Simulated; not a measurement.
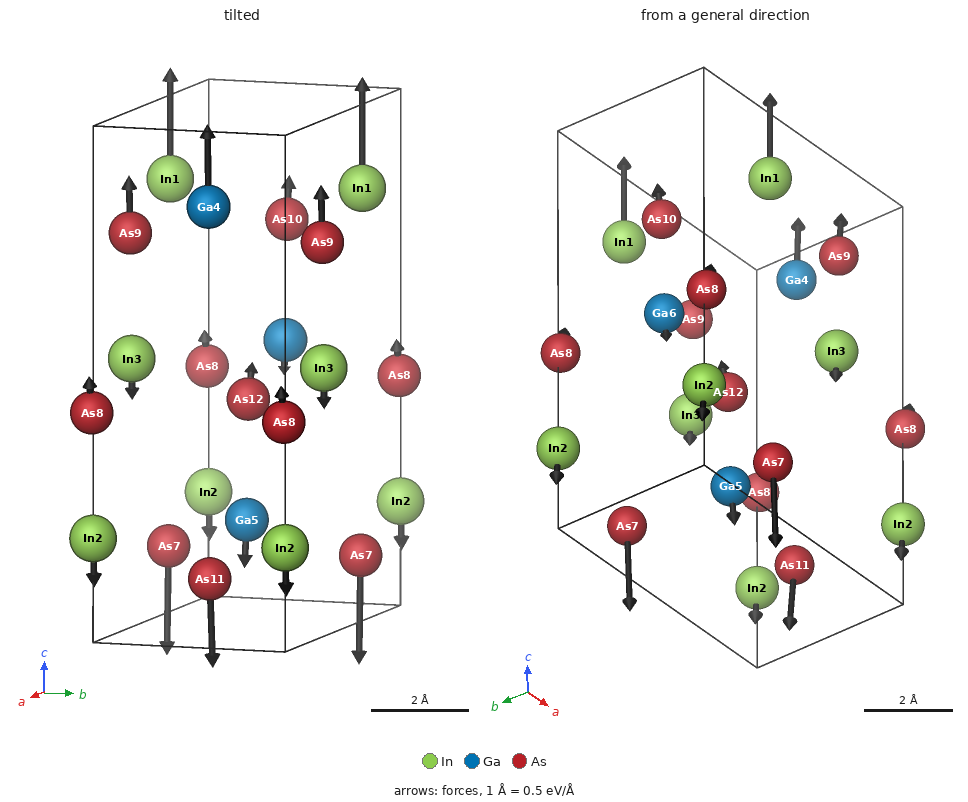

The figure gives a spheres-only picture of the atoms, viewed slightly off an axis and from a general direction. The simulation cell is outlined; an atom on or near a face, edge or corner is repeated at each equivalent position. The arrows are the computed forces on the atoms.

System: InGaAs$_{2}$. Setup: unnamed code, DFT PBEsol, scalar-relativistic, plane waves, PAW; a 420 eV plane-wave basis, a 7×11×5 k-point mesh, Gaussian smearing of 0.15 eV, no spin polarisation.

Q: Has this structure been optimised to equilibrium?

A: No. The atoms still feel forces of up to about 0.94 eV/Å, far above a usual threshold of 0.01 to 0.03 eV/Å.

Q: Where does the largest force act?

A: In1 and As7, about 0.94 eV/Å.

The cell started as a structure listed in the Materials Project. The crystal was then opened or pressed together across a cut. The program was used for an electronic-structure calculation on it.

The PBEsol single point behind this (12 atoms in its input) took 5 min (wall time) on 2 threads of Intel Xeon at 2.5 GHz (Skylake/Cascade Lake), with a peak memory of 2.5 GiB. The host was shared, so the time is rough. The program was a development build.
